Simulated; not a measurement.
Geometry relaxation, with input and output: Li₇BeNb₈O₂₄ (part 3 of 3)

Li₇BeNb₈O₂₄ (defect cell, 40 atoms in the cell); DFT PBE, scalar-relativistic, plane waves, PAW, spin-polarised; cutoff 420 eV, 2×2×2 k-mesh, Gaussian smearing of 0.01 eV, collinear spins. The structure derives from a Materials Project entry. It belongs to a series of runs on one base structure; here: Be on a Li site (a), charge +0, atoms relaxed at the host's cell.

Output, continued
```
  k-point 0 ↓: bands = ["-47.0995", "-47.0979", "-47.0978", "-47.0948", "-47.0947", "-47.0933", "-46.9827", "-46.9827", "-36.1021", "-35.7110", "-35.7110", "-35.7110", "-35.5767", "-35.5767", "-35.5767", "-23.3165", "-23.3154", "-23.3119", "-23.3085", "-23.3079", "-23.2976", "-23.2952", "-23.2915", "-23.2885", "-23.2662", "-23.2602", "-23.2469", "-23.1920", "-23.1712", "-23.1657", "-23.1461", "-23.1453", "-23.1421", "-23.1418", "-23.1329", "-23.1311", "-23.1256", "-23.0826", "-23.0809", "-9.6656",
      "-9.3722", "-9.3562", "-9.3533", "-9.2094", "-9.1209", "-9.1186", "-9.1008", "-9.0849", "-9.0472", "-9.0456", "-9.0267", "-8.7432", "-8.6455", "-8.6413", "-8.4271", "-8.4232", "-8.4150", "-8.3823", "-8.3822", "-8.3763", "-8.3398", "-8.2859", "-8.2726", "2.6939", "2.7366", "2.8062", "2.8399", "2.8613", "2.8930", "2.9470", "3.0368", "3.1005", "3.1049", "3.1257", "3.1849", "3.2411", "3.2856", "3.3185", "3.4338", "3.5168",
      "3.8235", "3.8522", "4.0845", "4.1375", "4.1631", "4.1928", "4.3286", "4.3924", "4.4562", "4.4972", "4.5230", "4.5291", "4.5652", "4.5957", "4.6808", "4.8874", "5.0035", "5.0606", "5.1614", "5.2242", "5.3431", "5.3559", "5.4850", "5.5112", "5.5984", "5.7352", "5.7605", "5.7900", "5.8314", "5.9308", "5.9386", "6.1122", "6.1186", "6.1759", "6.2670", "6.3427", "6.3630", "6.3635", "6.4629", "6.4890",
      "6.5003", "6.5016", "6.5208", "6.5840", "6.6533", "6.6828", "6.6988", "6.7686", "6.7774", "6.7843", "6.9343", "7.0175", "7.0380", "7.1158", "7.1520", "10.4503", "10.4981", "10.5675", "10.6636", "10.6836", "10.7174", "10.8780", "11.0146", "11.1957", "11.2101", "11.2551", "11.3488", "11.5894", "11.7308", "11.7376", "11.8221", "11.9935", "12.0715", "12.1140", "12.1677", "12.2660", "12.2877", "12.3967", "12.4029", "13.8275",
      "14.1853", "14.2056", "14.6123", "14.7659", "14.7709", "14.9837", "15.1904", "15.1994", "15.4102", "15.5125", "15.5481", "15.9964", "16.4756", "16.5103", "16.7173", "16.7573"]
  k-point 1 ↓: bands = ["-47.0995", "-47.0979", "-47.0978", "-47.0948", "-47.0948", "-47.0933", "-46.9827", "-46.9827", "-36.1021", "-35.7110", "-35.7110", "-35.7110", "-35.5767", "-35.5767", "-35.5767", "-23.3160", "-23.3157", "-23.3123", "-23.3084", "-23.3080", "-23.2972", "-23.2956", "-23.2906", "-23.2896", "-23.2643", "-23.2621", "-23.2458", "-23.1928", "-23.1698", "-23.1679", "-23.1457", "-23.1453", "-23.1421", "-23.1420", "-23.1328", "-23.1318", "-23.1246", "-23.0824", "-23.0809", "-9.6544",
      "-9.4085", "-9.3601", "-9.3383", "-9.1682", "-9.1305", "-9.1195", "-9.1122", "-9.1030", "-9.0456", "-9.0350", "-9.0278", "-8.7455", "-8.6426", "-8.6368", "-8.4376", "-8.4346", "-8.4183", "-8.3973", "-8.3737", "-8.3584", "-8.3205", "-8.2884", "-8.2794", "2.6463", "2.7610", "2.8026", "2.8324", "2.8860", "2.9240", "2.9496", "2.9887", "3.0792", "3.1188", "3.1692", "3.1902", "3.2809", "3.3142", "3.4278", "3.4796", "3.5533",
      "3.6194", "3.7470", "4.0198", "4.0766", "4.0834", "4.1606", "4.2018", "4.3524", "4.4211", "4.5045", "4.5538", "4.6569", "4.7673", "4.8186", "4.8799", "4.9427", "5.0480", "5.0572", "5.1458", "5.2046", "5.3008", "5.3221", "5.3595", "5.4976", "5.5549", "5.5922", "5.6600", "5.6997", "5.8543", "5.9036", "5.9361", "6.0212", "6.0767", "6.1115", "6.1707", "6.2308", "6.2995", "6.3929", "6.4236", "6.5024",
      "6.5536", "6.5845", "6.6544", "6.6885", "6.7390", "6.7600", "6.8053", "6.8145", "6.8648", "6.8889", "6.9559", "7.0260", "7.0530", "7.0616", "7.1076", "10.3804", "10.4017", "10.4381", "10.4821", "10.6149", "10.6722", "10.9015", "11.0627", "11.2214", "11.2668", "11.4333", "11.4680", "11.5307", "11.7063", "11.7807", "11.8935", "11.9334", "12.0349", "12.1007", "12.2062", "12.3048", "12.3446", "12.3762", "12.4104", "13.9185",
      "14.0558", "14.2180", "14.6861", "14.7969", "14.8521", "14.9170", "15.1261", "15.2095", "15.2182", "15.3152", "15.5697", "16.0944", "16.3181", "16.5451", "16.5682", "16.8629"]
--- Relaxed structure (17 steps of the walk, 14 accepted, 0 SCFs on fresh bases) ---
  F+E_penalty+E_count = -51604.02960239 eV   max|allowed force component| = 2.603e-3 eV/Å
  atoms:
    - { symbol: Be, position: [0.25000000000000006, 0.25000000000000006, 0.25000000000000006] }
    - { symbol: Li, position: [0.7550295148368251, 0.7449704851631751, 0.2500000000000002] }
    - { symbol: Li, position: [0.7449704851631752, 0.2500000000000001, 0.7550295148368251] }
    - { symbol: Li, position: [0.2500000000000003, 0.7550295148368251, 0.7449704851631751] }
    - { symbol: Li, position: [0.7500000000000001, 0.7500000000000001, 0.7500000000000001] }
    - { symbol: Li, position: [0.2564730545261812, 0.243526945473819, 0.75] }
    - { symbol: Li, position: [0.24352694547381898, 0.75, 0.2564730545261812] }
    - { symbol: Li, position: [0.75, 0.2564730545261812, 0.24352694547381895] }
    - { symbol: Nb, position: [0.49883117575294433, 0.49883117575294433, 0.49883117575294433] }
    - { symbol: Nb, position: [-0.0016771700466553796, 0.002011237484713352, 0.4991948912463732] }
    - { symbol: Nb, position: [0.0020112374847134074, 0.4991948912463732, -0.0016771700466554074] }
    - { symbol: Nb, position: [0.4991948912463732, -0.0016771700466553796, 0.002011237484713352] }
    - { symbol: Nb, position: [0.000805108753626993, 0.49798876251528673, 0.5016771700466556] }
    - { symbol: Nb, position: [0.5016771700466556, 0.0008051087536269375, 0.4979887625152868] }
    - { symbol: Nb, position: [0.4979887625152868, 0.5016771700466556, 0.000805108753626993] }
    - { symbol: Nb, position: [0.0011688242470556346, 0.001168824247055635, 0.0011688242470556348] }
    - { symbol: O, position: [0.5677805904441252, 0.4487177280457353, 0.2570651616976579] }
    - { symbol: O, position: [0.05128227195426488, 0.9322194095558749, 0.24293483830234225] }
    - { symbol: O, position: [0.06865451904392639, 0.43134548095607383, 0.75] }
    - { symbol: O, position: [0.5528713673543277, 0.9471286326456725, 0.7500000000000001] }
    - { symbol: O, position: [0.4487177280457353, 0.2570651616976579, 0.5677805904441252] }
    - { symbol: O, position: [0.9471286326456725, 0.7500000000000001, 0.5528713673543278] }
    - { symbol: O, position: [0.9322194095558749, 0.24293483830234228, 0.051282271954264824] }
    - { symbol: O, position: [0.43134548095607383, 0.75, 0.06865451904392633] }
    - { symbol: O, position: [0.44197086005653635, 0.5647619857025952, 0.7598732370672306] }
    - { symbol: O, position: [0.9352380142974049, 0.058029139943463814, 0.7401267629327692] }
    - { symbol: O, position: [0.9458594804639905, 0.5541405195360097, 0.2500000000000002] }
    - { symbol: O, position: [0.4062095682854131, 0.09379043171458704, 0.25000000000000006] }
    - { symbol: O, position: [0.7598732370672306, 0.4419708600565363, 0.5647619857025953] }
    - { symbol: O, position: [0.2500000000000001, 0.9458594804639906, 0.5541405195360097] }
    - { symbol: O, position: [0.25000000000000006, 0.4062095682854131, 0.09379043171458704] }
    - { symbol: O, position: [0.7401267629327692, 0.9352380142974049, 0.058029139943463814] }
    - { symbol: O, position: [0.5647619857025951, 0.7598732370672308, 0.4419708600565364] }
    - { symbol: O, position: [0.09379043171458701, 0.25000000000000006, 0.4062095682854131] }
    - { symbol: O, position: [0.058029139943463814, 0.7401267629327692, 0.9352380142974048] }
    - { symbol: O, position: [0.5541405195360097, 0.2500000000000001, 0.9458594804639906] }
    - { symbol: O, position: [0.2570651616976578, 0.5677805904441253, 0.4487177280457353] }
    - { symbol: O, position: [0.75, 0.06865451904392633, 0.43134548095607383] }
    - { symbol: O, position: [0.7500000000000001, 0.5528713673543277, 0.9471286326456725] }
    - { symbol: O, position: [0.2429348383023423, 0.051282271954264935, 0.9322194095558749] }
--- Löwdin populations: 40 sites ---
  site symbol       q [e]    m [muB]
     0     Be      0.4093     0.0002
     1     Li      2.2523     0.0001
     2     Li      2.2523     0.0001
     3     Li      2.2523     0.0001
     4     Li      2.2455     0.0005
     5     Li      2.2597     0.0014
     6     Li      2.2597     0.0014
     7     Li      2.2597     0.0014
     8     Nb     11.5085     0.1250
     9     Nb     11.4977     0.1322
    10     Nb     11.4977     0.1322
    11     Nb     11.4977     0.1322
    12     Nb     11.4977     0.1322
    13     Nb     11.4977     0.1322
    14     Nb     11.4977     0.1322
    15     Nb     11.5085     0.1250
    16      O      6.6947    -0.0017
    17      O      6.6947    -0.0017
    18      O      6.7170    -0.0007
    19      O      6.6647    -0.0083
    20      O      6.6947    -0.0017
    21      O      6.6647    -0.0083
    22      O      6.6947    -0.0017
    23      O      6.7170    -0.0007
    24      O      6.6954    -0.0025
    25      O      6.6954    -0.0025
    26      O      6.6923    -0.0064
    27      O      6.8924     0.0004
    28      O      6.6954    -0.0025
    29      O      6.6923    -0.0064
    30      O      6.8924     0.0004
    31      O      6.6954    -0.0025
    32      O      6.6954    -0.0025
    33      O      6.8924     0.0004
    34      O      6.6954    -0.0025
    35      O      6.6923    -0.0064
    36      O      6.6947    -0.0017
    37      O      6.7170    -0.0007
    38      O      6.6647    -0.0083
    39      O      6.6947    -0.0017
  spilling = 0.005779 (of n_electrons = 271.000000)
```

Trajectory as extended XYZ (Å, eV, eV/Å), 2 of the 17 frames kept, from step=1 to step=17
```
40
Lattice="-5.2230 -3.0155 4.5983 5.2230 -3.0155 4.5983 0.0000 6.0310 4.5983" Properties=species:S:1:pos:R:3:forces:R:3 step=1 energy=-51601.99244
Be    0.0000    0.0000    3.4487    0.0000   0.0000   0.0000
Li    0.0000   -3.0155    8.0470   -0.0216   0.0000   0.0000
Li   -2.6115    1.5078    8.0470    0.0108   0.0187   0.0000
Li    2.6115    1.5078    8.0470    0.0108  -0.0187   0.0000
Li    0.0000    0.0000   10.3461    0.0000   0.0000   0.0000
Li    0.0000    3.0155    5.7479   -0.0373   0.0000   0.0000
Li    2.6115   -1.5078    5.7479    0.0186   0.0323   0.0000
Li   -2.6115   -1.5078    5.7479    0.0186  -0.0323   0.0000
Nb    0.0000    0.0000    6.8974    0.0000   0.0000   0.4104
Nb    0.0000    3.0155    2.2991   -0.5895   1.1994  -0.7211
Nb    2.6115   -1.5078    2.2991    1.3334  -0.0892  -0.7211
Nb   -2.6115   -1.5078    2.2991   -0.7440  -1.1102  -0.7211
Nb    2.6115    1.5078    4.5983    1.3334   0.0892   0.7211
Nb   -2.6115    1.5078    4.5983   -0.7440   1.1102   0.7211
Nb    0.0000   -3.0155    4.5983   -0.5895  -1.1994   0.7211
Nb    0.0000    0.0000    0.0000    0.0000   0.0000  -0.4104
O    -0.6248   -1.5078    5.7479   -0.0169   0.0953  -0.2698
O     4.5982   -1.5078    5.7479   -0.0169  -0.0953   0.2698
O     1.9867    3.0155    5.7479   -0.1373   0.0000   0.0000
O     1.9867    0.0000   10.3461    0.1881   0.0000   0.0000
O    -0.9933    1.2950    5.7479    0.0910  -0.0330  -0.2698
O    -0.9933   -1.7205   10.3461   -0.0940  -0.1629   0.0000
O    -3.6048   -3.2283    5.7479   -0.0741   0.0623   0.2698
O     1.6182   -3.2283    5.7479    0.0687   0.1189   0.0000
O     0.6248    1.5078    8.0470    0.0330   0.2185   0.0223
O    -4.5982    1.5078    8.0470    0.0330  -0.2185  -0.0223
O    -1.9867   -3.0155    8.0470   -0.1554   0.0000   0.0000
O    -1.9867    0.0000    3.4487    2.9985   0.0000   0.0000
O    -1.6182   -0.2128    8.0470   -0.2057  -0.0807   0.0223
O     3.6048   -0.2128    8.0470    0.0777  -0.1346   0.0000
O     0.9933   -1.7205    3.4487   -1.4992   2.5967   0.0000
O     0.9933   -4.7360    8.0470    0.1727   0.1378  -0.0223
O     0.9933   -1.2950    8.0470    0.1727  -0.1378   0.0223
O     0.9933    1.7205    3.4487   -1.4992  -2.5967   0.0000
O     3.6048    3.2283    8.0470   -0.2057   0.0807  -0.0223
O    -1.6182    3.2283    8.0470    0.0777   0.1346   0.0000
O     1.6182    0.2128    5.7479   -0.0741  -0.0623  -0.2698
O    -3.6048    0.2128    5.7479    0.0687  -0.1189   0.0000
O    -0.9933    1.7205   10.3461   -0.0940   0.1629   0.0000
O    -0.9933    4.7360    5.7479    0.0910   0.0330   0.2698
40
Lattice="-5.2230 -3.0155 4.5983 5.2230 -3.0155 4.5983 0.0000 6.0310 4.5983" Properties=species:S:1:pos:R:3:forces:R:3 step=17 energy=-51604.02960
Be    0.0000    0.0000    3.4487    0.0000   0.0000   0.0000
Li   -0.0525   -3.0155    8.0470   -0.0001   0.0000   0.0000
Li   -2.5852    1.5533    8.0470    0.0001   0.0001   0.0000
Li    2.6378    1.4623    8.0470    0.0001  -0.0001   0.0000
Li    0.0000    0.0000   10.3461    0.0000   0.0000   0.0000
Li   -0.0676    3.0155    5.7479   -0.0017   0.0000   0.0000
Li    2.6453   -1.4492    5.7479    0.0008   0.0014   0.0000
Li   -2.5777   -1.5663    5.7479    0.0008  -0.0014   0.0000
Nb    0.0000    0.0000    6.8813    0.0000   0.0000  -0.0008
Nb    0.0193    3.0096    2.2970   -0.0024  -0.0011   0.0012
Nb    2.5968   -1.5215    2.2970    0.0003   0.0026   0.0012
Nb   -2.6161   -1.4881    2.2970    0.0021  -0.0015   0.0012
Nb    2.5968    1.5215    4.6005    0.0003  -0.0026  -0.0012
Nb   -2.6161    1.4881    4.6005    0.0021   0.0015  -0.0012
Nb    0.0193   -3.0096    4.6005   -0.0024   0.0011  -0.0012
Nb    0.0000    0.0000    0.0161    0.0000   0.0000   0.0008
O    -0.6219   -1.5149    5.8562   -0.0016  -0.0019   0.0007
O     4.6011   -1.5006    5.6395   -0.0016   0.0019  -0.0007
O     1.8943    3.0155    5.7479    0.0025   0.0000   0.0000
O     2.0592    0.0000   10.3461    0.0001   0.0000   0.0000
O    -1.0010    1.2960    5.8562   -0.0009   0.0024   0.0007
O    -1.0296   -1.7833   10.3461   -0.0001  -0.0001   0.0000
O    -3.6001   -3.2344    5.6395    0.0025   0.0004  -0.0007
O     1.6643   -3.1483    5.7479   -0.0012  -0.0022   0.0000
O     0.6413    1.5470    8.1234    0.0004  -0.0005   0.0011
O    -4.5817    1.4685    7.9706    0.0004   0.0005  -0.0011
O    -2.0459   -3.0155    8.0470    0.0009   0.0000   0.0000
O    -1.6318    0.0000    3.4487    0.0005   0.0000   0.0000
O    -1.6604   -0.2181    8.1234    0.0003   0.0006   0.0011
O     3.6345   -0.2641    8.0470   -0.0005   0.0008   0.0000
O     0.8159   -1.4131    3.4487   -0.0003   0.0005   0.0000
O     1.0191   -4.7021    7.9706   -0.0007   0.0001  -0.0011
O     1.0191   -1.3289    8.1234   -0.0007  -0.0001   0.0011
O     0.8159    1.4131    3.4487   -0.0003  -0.0005   0.0000
O     3.5626    3.2336    7.9706    0.0003  -0.0006  -0.0011
O    -1.5885    3.2796    8.0470   -0.0005  -0.0008   0.0000
O     1.6229    0.2189    5.8562    0.0025  -0.0004   0.0007
O    -3.5587    0.1328    5.7479   -0.0012   0.0022   0.0000
O    -1.0296    1.7833   10.3461   -0.0001   0.0001   0.0000
O    -1.0010    4.7350    5.6395   -0.0009  -0.0024  -0.0007
```

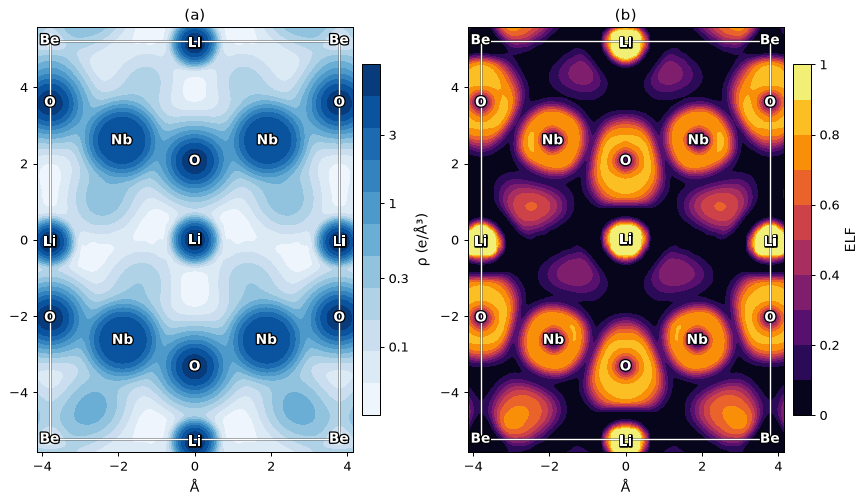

(a) valence charge density (pseudo); (b) ELF on the (101) plane of the calculation cell. Atoms in the plane: Be, Li, Nb and O. Be–O (1.63 Å): ρ is about 0.97 e/Å³ halfway; the ELF is about 0.85 at the midpoint. Li–O (1.96 Å): ρ at the midpoint is about 0.35 e/Å³; the ELF is about 0.55 at the midpoint. Nb–O (1.99 Å): ρ at the midpoint is about 0.89 e/Å³; the ELF peaks at about 0.80 in the valence shell of O, 0.6 Å from its nucleus, and drops to about 0.25 between the two atoms (no shared pair; the contact is polar). Li–O (1.99 Å): ρ is about 0.33 e/Å³ halfway; the ELF is about 0.55 at the midpoint. Li–O (2.06 Å): the density is about 0.29 e/Å³ at the midpoint; the ELF is about 0.55 at the midpoint. Away from the nuclei the density in this plane falls to 0.03 e/Å³ at its lowest. The strong features right at Li and Nb lie inside the PAW spheres (semicore, d or f shells) and say nothing about bonding. The fields are those of the smooth PAW valence density.

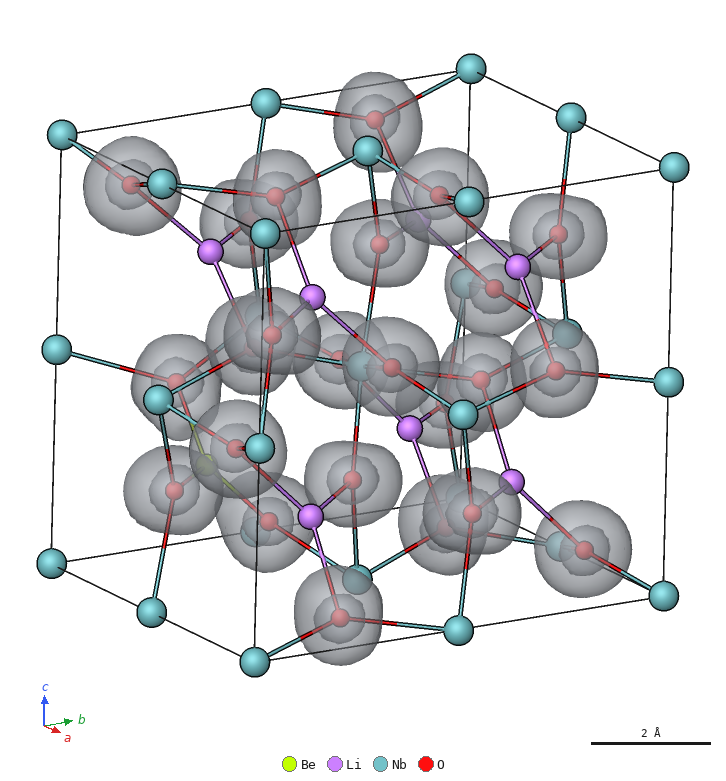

Isosurface of the ELF at 0.75 (grey), seen slightly off an axis. Only the valence region is drawn (cores and ρ < 0.01 e/Å³ removed). Sticks mark near contacts. The outline is the calculation cell. Profiles from the grid: Be–O (1.63 Å): the ELF is about 0.85 at the midpoint. Nb–O (1.93 Å): the ELF peaks at about 0.80 in the valence shell of O, 0.6 Å from its nucleus, and drops to about 0.25 between the two atoms; a polar contact without a shared pair, in a metal.

Summary

- outcome: converged
- electrons treated: 271
- free energy: −51604.0296 eV
- Fermi energy: 10.269 eV
- gap on the k-point mesh: none (metallic)
- net moment of the cell: 1.00 μB
- integrated absolute moment: 1.15 μB
- final volume: 434.54 Å³
- largest force (length of the vector) at the end: 0.003 eV/Å
- wall time: 7.4 min (CPU time 29 min)
- peak memory: 1.7 GiB

Hardware: 4 threads of Arm Neoverse V1. The machine was shared with other jobs. The program was a development build.
